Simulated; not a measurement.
**From NiGe to NiSi**

System: NiGe (Pnma, 8 atoms in the cell).
Method of the first run: DFT PBE, scalar-relativistic, plane waves, PAW, spin-polarised.
System of the second run: NiSi (Pnma, 8 atoms in the cell).

On the first run: The structure derives from an entry of the Crystallography Open Database. On the second run: The structure was made by swapping elements on the sites of another compound; it need not be a known phase. It belongs to a series of runs on one base structure; here: Ge -> Si on all its sites. Text and figures count atoms from 1; the logs count them from 0 in places.

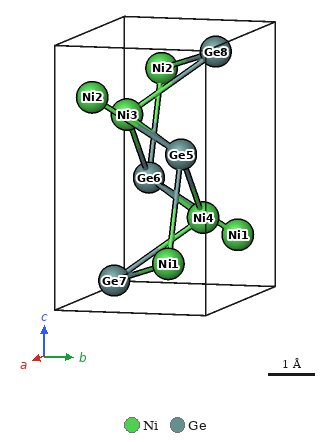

Fig. 1: The structure as given in the input (ball-and-stick view of the cell of the calculation, seen slightly off an axis; atoms are numbered from 1 in the order of the input). An atom can appear more than once, as a periodic image. Near neighbours in the periodic cell (some may lie outside the picture): Ni has 6 Ge at 2.33 to 2.49 Å; Ge has 6 Ni at 2.33 to 2.49 Å.

## The input, the first run
```yaml
crystal:
  lattice:
    - [5.381, 0.0, 0.0]
    - [0.0, 3.428, 0.0]
    - [0.0, 0.0, 5.811]
  atoms:
    - { symbol: Ni, position: [0.995, 0.75, 0.19], spin: 2.0 }
    - { symbol: Ni, position: [0.005, 0.25, 0.81], spin: 2.0 }
    - { symbol: Ni, position: [0.505, 0.25, 0.69], spin: 2.0 }
    - { symbol: Ni, position: [0.495, 0.75, 0.31], spin: 2.0 }
    - { symbol: Ge, position: [0.812, 0.75, 0.583] }
    - { symbol: Ge, position: [0.188, 0.25, 0.417] }
    - { symbol: Ge, position: [0.688, 0.25, 0.083] }
    - { symbol: Ge, position: [0.312, 0.75, 0.917] }
basis:
  ecutwfc: 420
kpoints:
  mp_grid: { grid: [4, 6, 4] }
hamiltonian:
  xc: pbe
scf:
  occupations: { method: gaussian, width: 0.1 }
  lower_state_search: "off"
output:
  forces: true
  stress: true
  eigenvalues: true
  populations: true
magnetization:
  spin_polarized: true
```

Command:
```bash
dft run input.yaml --threads 2 --pin off --max-ram 5120MiB --backend cpu --events-out ev --progress --plain --runs-dir out
```

Hardware: 2 threads of Arm Neoverse V1, 24 GiB of memory available, shared host.

## Output, shortened to warnings, some set-up lines, iterations and results (the first run)
```
WARN: the starting moments were not kept: the SCF closed with an absolute magnetisation of 7.8e-6 μB, where they sum to 8 μB in size (4 sites). That is at most 0.1 of that sum. Measured as dr2_m measures the in/out step, that magnetisation stands 1.6e-11 eV from none, at or under the dr2_threshold of 1.0e-7 eV: it is no larger than a step whose dr2_m would equal this threshold. The system may …
Basis set: ecut = 420 eV, 2113 PW (Γ), exchange–correlation on 72×48×80 points (8 copies of the dense FFT grid, shifted against one another)
Symmetry: 8 space group operations
k-points: 36 of 96
Initial density: superposition of atomic densities (chi_scale 0.1, normalization cell)
[...]
SCF iter   1: F=—  HF=-40541.160648 eV  |F-HF|=—  |Δ(HF+E_count)|=         —  Δρ=2.08e-1 (↑8.20e-2 ↓2.08e-1)  dr2=1.79e1  dr2_m=2.01e1  M=0.838 μB ∫|m|=2.017 μB  β_m=0.30  …
SCF iter   2: F=—  HF=-40539.437833 eV  |F-HF|=—  |Δ(HF+E_count)|=    1.72e0  Δρ=1.40e-1 (↑1.40e-1 ↓1.17e-1)  dr2=1.33e0  dr2_m=1.58e1  M=1.392 μB ∫|m|=2.844 μB  β_m=0.30  …
SCF iter   3: F=—  HF=-40540.125554 eV  |F-HF|=—  |Δ(HF+E_count)|=   6.88e-1  Δρ=1.16e-1 (↑9.29e-2 ↓1.16e-1)  dr2=1.93e0  dr2_m=1.06e1  M=0.921 μB ∫|m|=2.185 μB  β_m=0.65  …
SCF iter   4: F=—  HF=-40544.347172 eV  |F-HF|=—  |Δ(HF+E_count)|=    4.22e0  Δρ=1.22e-1 (↑1.22e-1 ↓7.26e-2)  dr2=2.42e1  dr2_m=6.29e-1  M=0.462 μB ∫|m|=1.085 μB  β_m=0.53  …
SCF iter   5: F=—  HF=-40541.256718 eV  |F-HF|=—  |Δ(HF+E_count)|=    3.09e0  Δρ=1.69e-2 (↑9.03e-3 ↓1.69e-2)  dr2=3.81e-1  dr2_m=4.24e-2  M=-0.045 μB ∫|m|=0.141 μB  β_m=0.76  …
[... 5 lines ...]
SCF iter  11: F=—  HF=-40541.259479 eV  |F-HF|=—  |Δ(HF+E_count)|=   2.23e-6  Δρ=4.34e-5 (↑1.33e-5 ↓4.34e-5)  dr2=1.77e-6  dr2_m=3.40e-7  M=-0.000 μB ∫|m|=0.001 μB  β_m=0.84  …
SCF iter  12: F=—  HF=-40541.259479 eV  |F-HF|=—  |Δ(HF+E_count)|=   1.48e-7  Δρ=2.31e-5 (↑2.31e-5 ↓5.40e-6)  dr2=5.43e-7  dr2_m=8.61e-8  M=-0.000 μB ∫|m|=0.000 μB  β_m=0.84  …
SCF iter  13: F=-40541.259479 eV  HF=-40541.259479 eV  |F-HF|=2.92e-8  |Δ(HF+E_count)|=   3.21e-8  Δρ=6.19e-6 (↑6.19e-6 ↓1.08e-6)  dr2=3.63e-8  dr2_m=7.46e-9  M=-0.000 μB …
SCF iter  14: F=-40541.259479 eV  HF=-40541.259479 eV  |F-HF|=3.06e-10  |Δ(HF+E_count)|=   1.89e-9  Δρ=6.23e-7 (↑6.23e-7 ↓2.29e-7)  dr2=5.33e-10  dr2_m=5.77e-11  M=-0.000 μB …
SCF 1 converged in 14 iterations: F = -40541.259479 eV  dr2 = 5.33e-10
SCF converged after 14 iterations
Magnetization: -0.0000 μB (64.0000 up, 64.0000 down)
Absolute magnetization: 0.0000 μB (∫|ρ↑−ρ↓|, with the PAW one-centre terms)
Spin contamination: 0.0000 ħ² per cell (⟨S²⟩ above its minimum at these occupations)
Per-site moments (μB) at R_I (Å): [(-1.0691785321867146e-6, 0.9608992184389613), (-1.0691785321754397e-6, 0.9608992184389614), (-1.069178532110291e-6, 0.9608992184389611), (-1.0691785322526065e-6, 0.9608992184389613), (2.412798145244768e-7, 0.9608992184389613), (2.412798147301292e-7, …
Free energy (F): -40541.259479 eV
Harris-Foulkes:  -40541.259479 eV  (|F-HF|=3.06e-10)
Internal energy: -40541.252959 eV  (E = F + TS)
E sigma→0 (E₀):  -40541.256219 eV
Entropy (-TS):   -0.006521 eV (-0.815 meV/atom)
Fermi energy:    15.517717 eV
--- Per-component energies (eV) ---
  E_band       = -1568.224377
  E_kinetic    = 1589.593613
  E_local      = -23415.206676  (includes V_loc(G=0)·N_el)
  E_nonlocal   = 4225.653077
  E_hartree    = 10053.694995
  E_xc         = -646.220689
  E_vxc        = -702.519076  (∫ρ·V_xc dr)
  E_paw        = -14609.610682  (= ΣΔE_a)
  E_vpaw       = -3373.135623  (= ΣTr[D̂ρ^β])
  E_aug_tail   = 0.003487  (compensation charges beyond the density's cutoff)
  E_ewald      = -17739.160084
  E_smearing   = -0.006521  (= −TS)
  E_closure    = 0.000000  (closes the sum)
  Σ components = -40541.259479   (vs F -40541.259479, Δ=0.00e0)
--- Forces (eV/Å), atoms counted from 1 ---
  atom   1  Ni    -0.07472070     0.00000000    -0.03987743
  atom   2  Ni     0.07472070     0.00000000     0.03987743
  atom   3  Ni     0.07472070     0.00000000    -0.03987743
  atom   4  Ni    -0.07472070     0.00000000     0.03987743
  atom   5  Ge    -0.02000977    -0.00000000     0.13056979
  atom   6  Ge     0.02000977     0.00000000    -0.13056979
  atom   7  Ge     0.02000977     0.00000000     0.13056979
  atom   8  Ge    -0.02000977     0.00000000    -0.13056979
  max |Σ_I F_I| component: 5.55e-17 eV/Å
--- Stress (GPa, compression-positive) ---
        4.271763       0.000000       0.000000
        0.000000       2.460270       0.000000
        0.000000       0.000000       3.906876
  P = ⅓ Tr σ = 3.5463 GPa (35.463 kbar)
--- Löwdin populations: 8 sites ---
  site symbol       q [e]    m [muB]
     0     Ni     17.4751    -0.0000
     1     Ni     17.4751    -0.0000
     2     Ni     17.4751    -0.0000
     3     Ni     17.4751    -0.0000
     4     Ge     14.3462     0.0000
     5     Ge     14.3462     0.0000
     6     Ge     14.3462     0.0000
     7     Ge     14.3462     0.0000
  spilling = 0.005584 (of n_electrons = 128.000000)
```

The input of the second run differs as follows (lines with − go, lines with + come):
```diff
-    - [5.381, 0.0, 0.0]
-    - [0.0, 3.428, 0.0]
-    - [0.0, 0.0, 5.811]
+    - [5.2640848686, 0.0, 0.0]
+    - [0.0, 3.3953698185, 0.0]
+    - [0.0, 0.0, 5.7024690581]
-    - { symbol: Ni, position: [0.995, 0.75, 0.19], spin: 2.0 }
-    - { symbol: Ni, position: [0.005, 0.25, 0.81], spin: 2.0 }
-    - { symbol: Ni, position: [0.505, 0.25, 0.69], spin: 2.0 }
-    - { symbol: Ni, position: [0.495, 0.75, 0.31], spin: 2.0 }
-    - { symbol: Ge, position: [0.812, 0.75, 0.583] }
-    - { symbol: Ge, position: [0.188, 0.25, 0.417] }
-    - { symbol: Ge, position: [0.688, 0.25, 0.083] }
-    - { symbol: Ge, position: [0.312, 0.75, 0.917] }
+    - { symbol: Ni, position: [0.9942832196, 0.75, 0.1901826736], spin: 2.0 }
+    - { symbol: Ni, position: [0.0057167804, 0.25, 0.8098173264], spin: 2.0 }
+    - { symbol: Ni, position: [0.5057167804, 0.25, 0.6901826736], spin: 2.0 }
+    - { symbol: Ni, position: [0.4942832196, 0.75, 0.3098173264], spin: 2.0 }
+    - { symbol: Si, position: [0.8103268992, 0.75, 0.5874320975] }
+    - { symbol: Si, position: [0.1896731008, 0.25, 0.4125679025] }
+    - { symbol: Si, position: [0.6896731008, 0.25, 0.0874320975] }
+    - { symbol: Si, position: [0.3103268992, 0.75, 0.9125679025] }
```

How does the second run compare with the first run?

The total energies belong to different systems, so their difference says nothing on which is more stable or more accurate. The pressure goes from 3.55 to −5.88 GPa. The largest force goes from 0.132 to 0.407 eV/Å. The volume per atom goes from 13.40 to 12.74 Å³. The number of SCF iterations is the same. The plane waves at Γ go from 2113 to 2001. On the same kind of shared host the second run took about 0.66 times as long.

## Output, shortened to warnings, some set-up lines, iterations and results (the second run)
```
WARN: the starting moments were not kept: the SCF closed with an absolute magnetisation of 2.3e-6 μB, where they sum to 8 μB in size (4 sites). That is at most 0.1 of that sum. Measured as dr2_m measures the in/out step, that magnetisation stands 8.7e-13 eV from none, at or under the dr2_threshold of 1.0e-7 eV: it is no larger than a step whose dr2_m would equal this threshold. The system may …
Basis set: ecut = 420 eV, 2001 PW (Γ), exchange–correlation on 72×48×80 points (8 copies of the dense FFT grid, shifted against one another)
Symmetry: 8 space group operations
k-points: 36 of 96
Initial density: superposition of atomic densities (chi_scale 0.1, normalization cell)
[...]
SCF iter   1: F=—  HF=-25904.993142 eV  |F-HF|=—  |Δ(HF+E_count)|=         —  Δρ=1.91e-1 (↑9.97e-2 ↓1.91e-1)  dr2=1.02e1  dr2_m=1.93e1  M=0.889 μB ∫|m|=2.199 μB  β_m=0.30  …
SCF iter   2: F=—  HF=-25904.077162 eV  |F-HF|=—  |Δ(HF+E_count)|=   9.16e-1  Δρ=1.45e-1 (↑1.45e-1 ↓1.21e-1)  dr2=1.27e0  dr2_m=1.61e1  M=1.301 μB ∫|m|=2.829 μB  β_m=0.30  …
SCF iter   3: F=—  HF=-25904.854053 eV  |F-HF|=—  |Δ(HF+E_count)|=   7.77e-1  Δρ=1.18e-1 (↑9.60e-2 ↓1.18e-1)  dr2=1.63e0  dr2_m=1.06e1  M=0.915 μB ∫|m|=2.181 μB  β_m=0.65  …
SCF iter   4: F=—  HF=-25911.148344 eV  |F-HF|=—  |Δ(HF+E_count)|=    6.29e0  Δρ=1.47e-1 (↑1.47e-1 ↓1.07e-1)  dr2=4.07e1  dr2_m=3.83e-1  M=0.359 μB ∫|m|=0.952 μB  β_m=0.23  …
SCF iter   5: F=—  HF=-25905.785649 eV  |F-HF|=—  |Δ(HF+E_count)|=    5.36e0  Δρ=5.83e-2 (↑5.83e-2 ↓4.60e-2)  dr2=2.64e-1  dr2_m=2.49e0  M=0.404 μB ∫|m|=1.279 μB  β_m=0.51  …
[... 5 lines ...]
SCF iter  11: F=—  HF=-25906.062020 eV  |F-HF|=—  |Δ(HF+E_count)|=   1.19e-5  Δρ=2.19e-5 (↑5.78e-6 ↓2.19e-5)  dr2=4.01e-7  dr2_m=1.01e-7  M=-0.000 μB ∫|m|=0.000 μB  β_m=0.95  …
SCF iter  12: F=-25906.062020 eV  HF=-25906.062020 eV  |F-HF|=4.50e-8  |Δ(HF+E_count)|=   9.64e-9  Δρ=5.46e-6 (↑5.46e-6 ↓2.11e-6)  dr2=4.49e-8  dr2_m=3.61e-9  M=-0.000 μB …
SCF iter  13: F=-25906.062020 eV  HF=-25906.062020 eV  |F-HF|=4.27e-9  |Δ(HF+E_count)|=   2.76e-9  Δρ=1.81e-6 (↑1.81e-6 ↓7.61e-7)  dr2=5.31e-9  dr2_m=2.99e-10  M=-0.000 μB …
SCF iter  14: F=-25906.062020 eV  HF=-25906.062020 eV  |F-HF|=3.82e-10  |Δ(HF+E_count)|=  4.15e-10  Δρ=3.35e-7 (↑3.35e-7 ↓2.80e-7)  dr2=2.94e-10  dr2_m=1.12e-12  M=-0.000 μB …
SCF 1 converged in 14 iterations: F = -25906.062020 eV  dr2 = 2.94e-10
SCF converged after 14 iterations
Magnetization: -0.0000 μB (44.0000 up, 44.0000 down)
Absolute magnetization: 0.0000 μB (∫|ρ↑−ρ↓|, with the PAW one-centre terms)
Spin contamination: 0.0000 ħ² per cell (⟨S²⟩ above its minimum at these occupations)
Per-site moments (μB) at R_I (Å): [(-2.174931685125089e-7, 0.9473147109004475), (-2.1749316851376678e-7, 0.9473147109004473), (-2.1749316853947846e-7, 0.9473147109004473), (-2.174931685146016e-7, 0.9473147109004473), (8.383350677393717e-8, 0.9473147109004473), (8.383350687970586e-8, …
Free energy (F): -25906.062020 eV
Harris-Foulkes:  -25906.062020 eV  (|F-HF|=3.82e-10)
Internal energy: -25906.055755 eV  (E = F + TS)
E sigma→0 (E₀):  -25906.058888 eV
Entropy (-TS):   -0.006264 eV (-0.783 meV/atom)
Fermi energy:    13.726058 eV
--- Per-component energies (eV) ---
  E_band       = -1371.454204
  E_kinetic    = 1302.305947
  E_local      = -18139.258965  (includes V_loc(G=0)·N_el)
  E_nonlocal   = 2637.566283
  E_hartree    = 7786.454056
  E_xc         = -565.677824
  E_vxc        = -632.268126  (∫ρ·V_xc dr)
  E_paw        = -8569.825677  (= ΣΔE_a)
  E_vpaw       = -2112.706701  (= ΣTr[D̂ρ^β])
  E_aug_tail   = 0.002207  (compensation charges beyond the density's cutoff)
  E_ewald      = -10357.621782
  E_smearing   = -0.006264  (= −TS)
  E_closure    = 0.000000  (closes the sum)
  Σ components = -25906.062020   (vs F -25906.062020, Δ=0.00e0)
--- Forces (eV/Å), atoms counted from 1 ---
  atom   1  Ni     0.03085563     0.00000000     0.11037909
  atom   2  Ni    -0.03085563     0.00000000    -0.11037909
  atom   3  Ni    -0.03085563     0.00000000     0.11037909
  atom   4  Ni     0.03085563     0.00000000    -0.11037909
  atom   5  Si     0.36816664    -0.00000000    -0.17310977
  atom   6  Si    -0.36816664     0.00000000     0.17310977
  atom   7  Si    -0.36816664     0.00000000    -0.17310977
  atom   8  Si     0.36816664     0.00000000     0.17310977
  max |Σ_I F_I| component: 1.73e-18 eV/Å
--- Stress (GPa, compression-positive) ---
       -5.482370       0.000000       0.000000
        0.000000      -5.949523       0.000000
        0.000000       0.000000      -6.200585
  P = ⅓ Tr σ = -5.8775 GPa (-58.775 kbar)
--- Löwdin populations: 8 sites ---
  site symbol       q [e]    m [muB]
     0     Ni     17.4897    -0.0000
     1     Ni     17.4897    -0.0000
     2     Ni     17.4897    -0.0000
     3     Ni     17.4897    -0.0000
     4     Si      4.2713     0.0000
     5     Si      4.2713     0.0000
     6     Si      4.2713     0.0000
     7     Si      4.2713     0.0000
  spilling = 0.010864 (of n_electrons = 88.000000)
```

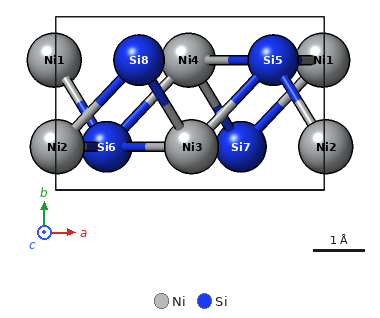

Fig. 2: The input structure of the second run (ball-and-stick view of the cell of the calculation, along the c axis; atoms are numbered from 1 in the order of the input). An atom can appear more than once, as a periodic image.

## The two runs side by side

| quantity | the first run | the second run |
| --- | --- | --- |
| outcome | converged | converged |
| free energy per atom (eV) | −5067.6574 | −3238.2578 |
| energy per atom, smearing taken to zero (eV) | −5067.6570 | −3238.2574 |
| gap on the mesh (eV) | 0.00 | 0.00 |
| net moment of the cell (μB) | 0.00 | 0.00 |
| absolute moment of the cell (μB) | 0.00 | 0.00 |
| pressure (GPa) | 3.55 | −5.88 |
| volume per atom (Å³) | 13.40 | 12.74 |
| largest force (eV/Å) | 0.132 | 0.407 |
| SCF iterations | 14 | 14 |
| irreducible k-points | 36 | 36 |
| plane waves at Γ | 2113 | 2001 |
| wall time (shared host) | 42 s | 28 s |

For both runs: Warnings: starting moments were lost or changed. For the second run: The cell is under a tension of 5.9 GPa at this level, so it is not at its volume of zero pressure.
